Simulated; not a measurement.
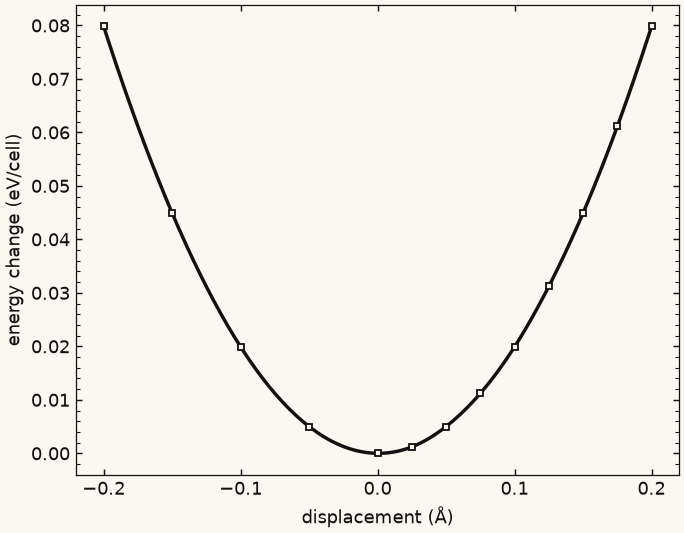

The picture above shows the energy change against displacement.

Method: all atoms of one element of a crystal moved along a line, all else fixed, by plane-wave density functional theory with PAW datasets, free energies less that of the undisturbed cell, pressure positive in compression; scalar-relativistic. Level: r2SCAN, no spin polarisation.

> For which of these solids was it computed?
A. AlCu, Pm-3m (No. 221), 13.5 Å³/atom, moved element Cu, direction [-1.0, 0.0, 0.0]
B. AlGaAs₂, R3m (No. 160), 22.8 Å³/atom, moved element Al, direction [0.0, 0.0, 1.0]
C. Ta₂C, P-3m1 (No. 164), 13.8 Å³/atom, moved element Ta, direction [0.0, 0.0, 1.0]

A, AlCu: energy change from 0.0000 eV/cell to 0.0798 eV/cell. The others give: Ta₂C, energy change from 0.00 eV/cell to 2.03 eV/cell; AlGaAs₂, energy change from 0.0000 eV/cell to 0.1854 eV/cell.

For AlCu, limits of the calculation: reference crystal is not relaxed.

Time and hardware: 20 of the runs behind this (r2SCAN single point; inputs of 2 to 4 atoms) needed 22 to 80 s of wall time each (median 59 s), on one thread of various AMD EPYC and Intel Xeon processors. The hosts were shared with other jobs. The program was a development build.
